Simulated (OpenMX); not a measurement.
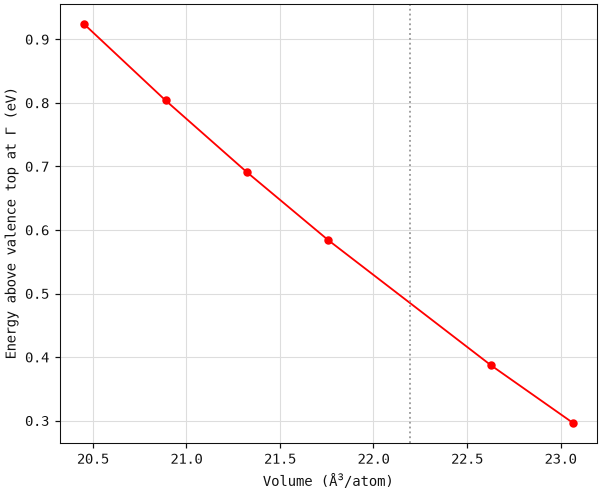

Lowest conduction level at Γ, counted from the valence-band top at Γ. One run is left out (dotted line).

System: chalcopyrite-type GaCuSe₂, space group I-42d, 8 atoms in the primitive cell. The cell is scaled at fixed shape and fractional positions. At 21.76 Å³/atom, a = 5.619 Å, c = 11.026 Å (tetragonal axes). Level of theory: PBE, OpenMX 2013 PBE set, Se7.0-s3p2d1, Ga7.0-s2p2d1, Cu6.0H-s2p2d1, fixed grid of 70 × 70 × 54 points, no spin polarisation, no spin-orbit coupling, 7×7×7 k mesh; code OpenMX 3.8.5.

```csv
volume,Γ (eV)
20.45 Å³/atom,0.92
20.89 Å³/atom,0.80
21.32 Å³/atom,0.69
21.76 Å³/atom,0.58
22.63 Å³/atom,0.39
23.06 Å³/atom,0.30
```

Estimate the values at 22.19 Å³/atom.

Answer. A fit through the other points against the logarithm of the volume gives 0.49 eV at Γ (a straight line). The run itself gives 0.48 eV, within 0.01 eV of the estimate.

What is the deformation potential dE/d ln V?

Answer. A straight line against ln V has a slope of −5.2 eV at Γ.

The basis of atomic orbitals isn't converged, which shifts gaps and empty levels. Spin-orbit coupling is left out, which matters for Se. LDA, GGA and most meta-GGA functionals understate gaps.

Run times: 7 timed runs behind this (PBE single point; inputs of 8 atoms) took 3 to 3.3 min of wall time each (median 3.2 min), on one thread of Arm Neoverse V2. Launch command: `openmx GaCuSe2.dat -nt 1 > GaCuSe2.std`. The hosts were shared with other jobs, which can slow a run.
